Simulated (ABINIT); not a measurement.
# Phonon calculation of CaPd (part 2 of 2)

The same run, continued: CaPd (Pm-3m, 2 atoms in the cell); Kohn-Sham DFT of a periodic cell, PBEsol, unnamed-code PAW PBE default generated set, frozen core, no spin polarisation (ABINIT 10.8.3); cutoff 419.06 eV, 10×10×10 k-mesh, methfessel-paxton of 0.136 eV. The structure derives from a Materials Project entry. The geometry was changed: volume scaled by 0.96.

Geometry of the input (Å; fractional positions):
```
3.4583  0.0000  0.0000
0.0000  3.4583  0.0000
0.0000  0.0000  3.4583
Pd 0.5000  0.5000  0.5000
Ca 0.0000  0.0000  0.0000
```

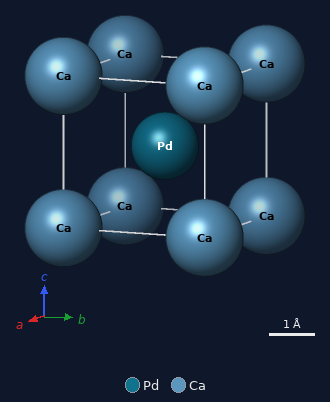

*The structure (spheres-only view of the cell of the calculation, seen slightly off an axis).*

### The program's output, continued
```
--- !EnergyTerms
iteration_state     : {dtset: 1, }
comment             : Components of total free energy in Hartree
kinetic             :  2.92735860373481E+01
hartree             :  4.36237084120587E+01
xc                  : -1.11830695013397E+01
Ewald energy        : -1.14128074937883E+02
psp_core            :  6.21387665434637E+00
local_psp           : -1.17649763112267E+02
PAW spherical_terms : -1.95964416564656E+00
internal            : -1.65809380613383E+02
'-kT*entropy'       : -9.38429980132847E-05
total_energy        : -1.65809474456381E+02
total_energy_eV     : -4.51190565267570E+03
...

--- !EnergyTermsDC
iteration_state     : {dtset: 1, }
comment             : '"Double-counting" decomposition of free energy'
band_energy         : -1.94972348481400E+01
Ewald energy        : -1.14128074937883E+02
psp_core            :  6.21387665434637E+00
xc_dc               : -4.07494636233385E+01
PAW spherical_terms :  2.35151598563206E+00
internal            : -1.65809380769383E+02
'-kT*entropy'       : -9.38429980132847E-05
total_energy_dc     : -1.65809474612381E+02
total_energy_dc_eV  : -4.51190565692067E+03
...

--- !EnergyTermsWithPAWCore
iteration_state     : {dtset: 1, }
comment             : 'Components of total free energy, including PAW core contributions'
Total energy        : -5.59348932415173E+03
Total energy DC     : -5.59348932430773E+03
Total energy (eV)   : -1.52206598462264E+05
Total energy DC (eV): -1.52206598466509E+05
...

 Cartesian components of stress tensor (hartree/bohr^3)
  sigma(1 1)= -2.16094760E-05  sigma(3 2)=  0.00000000E+00
  sigma(2 2)= -2.16094760E-05  sigma(3 1)=  0.00000000E+00
  sigma(3 3)= -2.16094760E-05  sigma(2 1)=  0.00000000E+00

-Cartesian components of stress tensor (GPa)         [Pressure=  6.3577E-01 GPa]
- sigma(1 1)= -6.35772732E-01  sigma(3 2)=  0.00000000E+00
- sigma(2 2)= -6.35772732E-01  sigma(3 1)=  0.00000000E+00
- sigma(3 3)= -6.35772732E-01  sigma(2 1)=  0.00000000E+00

================================================================================
== DATASET  2 ==================================================================

--- !DatasetInfo
iteration_state: {dtset: 2, }
dimensions: {natom: 2, nkpt: 504, mband: 22, nsppol: 1, nspinor: 1, nspden: 1, mpw: 840, }
cutoff_energies: {ecut:  15.4, pawecutdg:  30.8, }
electrons: {nelect:   2.80000000E+01, charge:   0.00000000E+00, occopt:   6.00000000E+00, tsmear:   4.99790782E-03, }
meta: {optdriver: 1, rfphon: 1, }
...

 mkfilename : getwfk/=0, take file _WFK from output of DATASET   1.

 Real(R)+Recip(G) space primitive vectors, cartesian coordinates (Bohr,Bohr^-1):
 R(1)=  6.5352503  0.0000000  0.0000000  G(1)=  0.1530163  0.0000000  0.0000000
 R(2)=  0.0000000  6.5352503  0.0000000  G(2)=  0.0000000  0.1530163  0.0000000
 R(3)=  0.0000000  0.0000000  6.5352503  G(3)=  0.0000000  0.0000000  0.1530163
 Unit cell volume ucvol=  2.7911725E+02 bohr^3
 Angles (23,13,12)=  9.00000000E+01  9.00000000E+01  9.00000000E+01 degrees
 setup1 : take into account q-point for computing boxcut.

 Coarse grid specifications (used for wave-functions):

 getcut: wavevector=  0.0000  0.0000  0.0000  ngfft=  24  24  24
         ecut(hartree)=     15.400   => boxcut(ratio)=   2.07885

 Fine grid specifications (used for densities):

 getcut: wavevector=  0.0000  0.0000  0.0000  ngfft=  36  36  36
         ecut(hartree)=     30.800   => boxcut(ratio)=   2.20496

 getcut : COMMENT -
  Note that boxcut > 2.2 ; recall that boxcut=Gcut(box)/Gcut(sphere) = 2
  is sufficient for exact treatment of convolution.
  Such a large boxcut is a waste : you could raise ecut
  e.g. ecut=   37.436075 Hartrees makes boxcut=2

--------------------------------------------------------------------------------

 ==>  initialize data related to q vector <==

 The list of irreducible perturbations for this q vector is:
    1)    idir= 1    ipert=   1
    2)    idir= 1    ipert=   2

================================================================================

 The perturbation idir=   2  ipert=   1 is
 symmetric of a previously calculated perturbation.
 So, its SCF calculation is not needed.

 The perturbation idir=   3  ipert=   1 is
 symmetric of a previously calculated perturbation.
 So, its SCF calculation is not needed.

 The perturbation idir=   2  ipert=   2 is
 symmetric of a previously calculated perturbation.
 So, its SCF calculation is not needed.

 The perturbation idir=   3  ipert=   2 is
 symmetric of a previously calculated perturbation.
 So, its SCF calculation is not needed.

--------------------------------------------------------------------------------
 Perturbation wavevector (in red.coord.)   0.000000  0.000000  0.000000
 Perturbation : displacement of atom   1   along direction   1
 Found     8 symmetries that leave the perturbation invariant.
 symkpt : the number of k-points, thanks to the symmetries,
 is reduced to   126 .

--------------------------------------------------------------------------------

--------------------------------------------------------------------------------

 dfpt_looppert : total number of electrons, from k and k+q
  fully or partially occupied states are    2.800000E+01 and    2.800000E+01.
 Initialisation of the first-order wave-functions :
  ireadwf=   0

--- !BeginCycle
iteration_state: {dtset: 2, }
solver: {iscf: 7, nstep: 80, nline: 4, wfoptalg: 10, }
tolerances: {tolvrs: 1.00E-11, }
...

     iter   2DEtotal(Ha)        deltaE(Ha) residm    vres2
-ETOT  1   6434.5994470168      5.344E+03 4.226E+01 1.363E+07
 ETOT  2   34.158233958494     -6.400E+03 3.850E+01 7.201E+04
 ETOT  3   2.9605778307629     -3.120E+01 1.657E-01 5.338E+03
 ETOT  4   1.9998089348325     -9.608E-01 2.857E-02 2.847E+02
 ETOT  5   1.8864020866255     -1.134E-01 4.290E-04 3.111E+01
 ETOT  6   1.8772030259758     -9.199E-03 4.773E-05 2.757E-01
 ETOT  7   1.8771373392657     -6.569E-05 2.318E-06 7.810E-02
 ETOT  8   1.8771179987022     -1.934E-05 2.942E-08 2.485E-02
 ETOT  9   1.8771112647352     -6.734E-06 4.410E-08 4.697E-04
 ETOT 10   1.8771110137055     -2.510E-07 2.218E-09 1.003E-04
 ETOT 11   1.8771109584019     -5.530E-08 5.440E-11 3.173E-06
 ETOT 12   1.8771109567994     -1.603E-09 7.936E-12 3.050E-08
 ETOT 13   1.8771109567002     -9.936E-11 1.216E-13 1.210E-08
 ETOT 14   1.8771109567403      4.002E-11 6.362E-15 5.305E-10
 ETOT 15   1.8771109567603      2.046E-11 6.047E-16 2.599E-11
 ETOT 16   1.8771109567475     -1.319E-11 1.591E-17 8.300E-13

 At SCF step   16       vres2   =  8.30E-13 < tolvrs=  1.00E-11 =>converged.
================================================================================

 ----iterations are completed or convergence reached----

 Mean square residual over all n,k,spin=   18.815E-19; max=  15.907E-18

 2DEtotal=    0.1877110957E+01 Ha. Also 2DEtotal=    0.510787912706E+02 eV
    (2DErelax=   -1.0887470528E+03 Ha. 2DEnonrelax=    1.0906241638E+03 Ha)
    (  non-var. 2DEtotal :    1.8771339271E+00 Ha)

--------------------------------------------------------------------------------
 Perturbation wavevector (in red.coord.)   0.000000  0.000000  0.000000
 Perturbation : displacement of atom   2   along direction   1
 Found     8 symmetries that leave the perturbation invariant.
 symkpt : the number of k-points, thanks to the symmetries,
 is reduced to   126 .

--------------------------------------------------------------------------------

--------------------------------------------------------------------------------

 dfpt_looppert : total number of electrons, from k and k+q
  fully or partially occupied states are    2.800000E+01 and    2.800000E+01.
 Initialisation of the first-order wave-functions :
  ireadwf=   0

--- !BeginCycle
iteration_state: {dtset: 2, }
solver: {iscf: 7, nstep: 80, nline: 4, wfoptalg: 10, }
tolerances: {tolvrs: 1.00E-11, }
...

     iter   2DEtotal(Ha)        deltaE(Ha) residm    vres2
-ETOT  1   920.22858884612     -3.009E+02 7.388E+00 2.006E+06
 ETOT  2   11.584765868426     -9.086E+02 2.104E+00 2.173E+04
 ETOT  3   3.5470439621921     -8.038E+00 8.850E-02 8.848E+03
 ETOT  4   1.3341437741196     -2.213E+00 1.684E-02 1.395E+02
 ETOT  5   1.2518232721440     -8.232E-02 4.212E-04 1.511E+00
 ETOT  6   1.2511956254215     -6.276E-04 3.354E-05 2.070E-01
 ETOT  7   1.2511212088847     -7.442E-05 7.633E-07 9.487E-03
 ETOT  8   1.2511177016367     -3.507E-06 3.299E-08 2.139E-03
 ETOT  9   1.2511167690538     -9.326E-07 1.208E-08 7.293E-05
 ETOT 10   1.2511167429943     -2.606E-08 1.416E-10 1.968E-05
 ETOT 11   1.2511167323973     -1.060E-08 9.080E-12 1.541E-07
 ETOT 12   1.2511167322818     -1.155E-10 1.105E-12 2.485E-08
 ETOT 13   1.2511167323316      4.979E-11 1.431E-13 4.005E-09
 ETOT 14   1.2511167323166     -1.501E-11 8.407E-15 3.093E-10
 ETOT 15   1.2511167323391      2.251E-11 7.725E-16 2.992E-11
 ETOT 16   1.2511167323418      2.728E-12 7.173E-17 5.942E-13

 At SCF step   16       vres2   =  5.94E-13 < tolvrs=  1.00E-11 =>converged.
================================================================================

 ----iterations are completed or convergence reached----

 Mean square residual over all n,k,spin=   11.322E-19; max=  71.728E-18

 2DEtotal=    0.1251116732E+01 Ha. Also 2DEtotal=    0.340446206426E+02 eV
    (2DErelax=   -1.2198343481E+03 Ha. 2DEnonrelax=    1.2210854648E+03 Ha)
    (  non-var. 2DEtotal :    1.2512010352E+00 Ha)

================================================================================

 ---- first-order wavefunction calculations are completed ----

 ==> Compute Derivative Database <==

  Dynamical matrix, in cartesian coordinates,
   if specified in the inputs, asr has been imposed
     j1       j2             matrix element
  dir pert dir pert     real part    imaginary part

   1    1   1    1         0.0292929906         0.0000000000
   1    1   1    2        -0.0292929906         0.0000000000

   2    1   2    1         0.0292929906         0.0000000000
   2    1   2    2        -0.0292929906         0.0000000000

   3    1   3    1         0.0292929906         0.0000000000
   3    1   3    2        -0.0292929906         0.0000000000

   1    2   1    1        -0.0292929703         0.0000000000
   1    2   1    2         0.0292929703         0.0000000000

   2    2   2    1        -0.0292929703         0.0000000000
   2    2   2    2         0.0292929703         0.0000000000

   3    2   3    1        -0.0292929703         0.0000000000
   3    2   3    2         0.0292929703         0.0000000000

  Phonon wavevector (reduced coordinates) :  0.00000  0.00000  0.00000
 Phonon energies in Hartree :
   0.000000E+00  0.000000E+00  0.000000E+00  7.429386E-04  7.429386E-04
   7.429386E-04
 Phonon frequencies in cm-1    :
   0.000000E+00  0.000000E+00  0.000000E+00  1.630562E+02  1.630562E+02
   1.630562E+02

== END DATASET(S) ==============================================================
================================================================================

 -outvars: echo values of variables after computation  --------
            acell      1.8897261259E+00  1.8897261259E+00  1.8897261259E+00 Bohr
           etotal1    -1.6580947461E+02
           etotal2     1.2511167323E+00
            fcart1    -0.0000000000E+00 -0.0000000000E+00 -0.0000000000E+00
                      -0.0000000000E+00 -0.0000000000E+00 -0.0000000000E+00
            fcart2     0.0000000000E+00  0.0000000000E+00  0.0000000000E+00
                       0.0000000000E+00  0.0000000000E+00  0.0000000000E+00
            rprim      3.4583055438E+00  0.0000000000E+00  0.0000000000E+00
                       0.0000000000E+00  3.4583055438E+00  0.0000000000E+00
                       0.0000000000E+00  0.0000000000E+00  3.4583055438E+00
           strten1    -2.1609475950E-05 -2.1609475950E-05 -2.1609475950E-05
                       0.0000000000E+00  0.0000000000E+00  0.0000000000E+00
           strten2     0.0000000000E+00  0.0000000000E+00  0.0000000000E+00
                       0.0000000000E+00  0.0000000000E+00  0.0000000000E+00
           xangst      1.7291527719E+00  1.7291527719E+00  1.7291527719E+00
                       0.0000000000E+00  0.0000000000E+00  0.0000000000E+00
             xred      5.0000000000E-01  5.0000000000E-01  5.0000000000E-01
                       0.0000000000E+00  0.0000000000E+00  0.0000000000E+00
 Calculation completed.
```

### File anaddb.abo
```
.Version 10.8.3 of ANADDB
================================================================================

 -outvars_anaddb: echo values of input variables ----------------------

 Miscellaneous information :
       eivec         1
         asr         1
      chneut         0
 First list of wavevector (reduced coord.) :
       nph1l         1
       qph1l
                     0.00000000E+00  0.00000000E+00  0.00000000E+00    1.000E+00

================================================================================

 read the DDB information and perform some checks

  ==== Info on the Cryst% object ====
 Real(R)+Recip(G) space primitive vectors, cartesian coordinates (Bohr,Bohr^-1):
 R(1)=  6.5352503  0.0000000  0.0000000  G(1)=  0.1530163  0.0000000  0.0000000
 R(2)=  0.0000000  6.5352503  0.0000000  G(2)=  0.0000000  0.1530163  0.0000000
 R(3)=  0.0000000  0.0000000  6.5352503  G(3)=  0.0000000  0.0000000  0.1530163
 Unit cell volume ucvol=  2.7911725E+02 bohr^3
 Angles (23,13,12)=  9.00000000E+01  9.00000000E+01  9.00000000E+01 degrees
 Time-reversal symmetry is present
 Reduced atomic positions [iatom, xred, symbol]:
    1)    0.5000000  0.5000000  0.5000000  Pd
    2)    0.0000000  0.0000000  0.0000000  Ca

 DDB file with 3 blocks has been read.

================================================================================

 Treat the first list of vectors

  Phonon wavevector (reduced coordinates) :  0.00000  0.00000  0.00000
 Phonon energies in Hartree :
   0.000000E+00  0.000000E+00  0.000000E+00  7.429386E-04  7.429386E-04
   7.429386E-04
 Phonon frequencies in cm-1    :
   0.000000E+00  0.000000E+00  0.000000E+00  1.630562E+02  1.630562E+02
   1.630562E+02

 Eigendisplacements
 (will be given, for each mode : in cartesian coordinates
   for each atom the real part of the displacement vector,
   then the imaginary part of the displacement vector - absolute values smaller than 1.0d-7 are set to zero)
  Mode number    1   Energy    0.000000E+00
 Attention : low frequency mode.
   (Could be unstable or acoustic mode)
   1  0.00000000E+00  0.00000000E+00  1.93510288E-03
      0.00000000E+00  0.00000000E+00  0.00000000E+00
   2  0.00000000E+00  0.00000000E+00  1.93510355E-03
      0.00000000E+00  0.00000000E+00  0.00000000E+00
  Mode number    2   Energy    0.000000E+00
 Attention : low frequency mode.
   (Could be unstable or acoustic mode)
   1  0.00000000E+00  1.93510288E-03  0.00000000E+00
      0.00000000E+00  0.00000000E+00  0.00000000E+00
   2  0.00000000E+00  1.93510355E-03  0.00000000E+00
      0.00000000E+00  0.00000000E+00  0.00000000E+00
  Mode number    3   Energy    0.000000E+00
 Attention : low frequency mode.
   (Could be unstable or acoustic mode)
   1  1.93510288E-03  0.00000000E+00  0.00000000E+00
      0.00000000E+00  0.00000000E+00  0.00000000E+00
   2  1.93510355E-03  0.00000000E+00  0.00000000E+00
      0.00000000E+00  0.00000000E+00  0.00000000E+00
  Mode number    4   Energy    7.429386E-04
   1  0.00000000E+00  0.00000000E+00  1.18753277E-03
      0.00000000E+00  0.00000000E+00  0.00000000E+00
   2  0.00000000E+00  0.00000000E+00 -3.15328095E-03
      0.00000000E+00  0.00000000E+00  0.00000000E+00
  Mode number    5   Energy    7.429386E-04
   1  0.00000000E+00  1.18753277E-03  0.00000000E+00
      0.00000000E+00  0.00000000E+00  0.00000000E+00
   2  0.00000000E+00 -3.15328095E-03  0.00000000E+00
      0.00000000E+00  0.00000000E+00  0.00000000E+00
  Mode number    6   Energy    7.429386E-04
   1  1.18753277E-03  0.00000000E+00  0.00000000E+00
      0.00000000E+00  0.00000000E+00  0.00000000E+00
   2 -3.15328095E-03  0.00000000E+00  0.00000000E+00
      0.00000000E+00  0.00000000E+00  0.00000000E+00

 Analysis of degeneracies and characters (maximum tolerance=1.00E-06 a.u.)
 For each vibration mode, or group of modes if degenerate,
 the characters are given for each symmetry operation (see the list in the log file).
 Symmetry characters of vibration mode #   1
       degenerate with vibration modes #   2 to    3
  3.0 -3.0 -1.0  1.0 -1.0  1.0 -1.0  1.0  1.0 -1.0 -1.0  1.0  1.0 -1.0 -1.0  1.0
 -0.0  0.0 -0.0  0.0  0.0 -0.0  0.0 -0.0  1.0 -1.0 -1.0  1.0 -1.0  1.0  1.0 -1.0
 -0.0  0.0  0.0 -0.0  0.0 -0.0 -0.0  0.0  1.0 -1.0  1.0 -1.0 -1.0  1.0 -1.0  1.0
 Symmetry characters of vibration mode #   4
       degenerate with vibration modes #   5 to    6
  3.0 -3.0 -1.0  1.0 -1.0  1.0 -1.0  1.0  1.0 -1.0 -1.0  1.0  1.0 -1.0 -1.0  1.0
  0.0 -0.0  0.0 -0.0 -0.0  0.0 -0.0  0.0  1.0 -1.0 -1.0  1.0 -1.0  1.0  1.0 -1.0
  0.0 -0.0 -0.0  0.0 -0.0  0.0  0.0 -0.0  1.0 -1.0  1.0 -1.0 -1.0  1.0 -1.0  1.0

================================================================================

 anaddb : the run completed successfully.
```

### Summary

```csv
quantity,value
outcome,converged
space group (tolerance 0.01 Å),Pm-3m (221)
electrons treated,28
free energy,−4511.9057 eV
Fermi energy of the self-consistent step,6.136 eV
gap on the k-point mesh,none (metallic)
pressure,0.64 GPa
largest force (length of the vector),under 0.001 eV/Å
wall time,8.6 min
peak memory,1.1 GiB
```

### Remarks

Settings chosen away from the usual ones: npulayit set to 12.

Hardware: one thread of Arm Neoverse V2. The host was shared with other jobs.
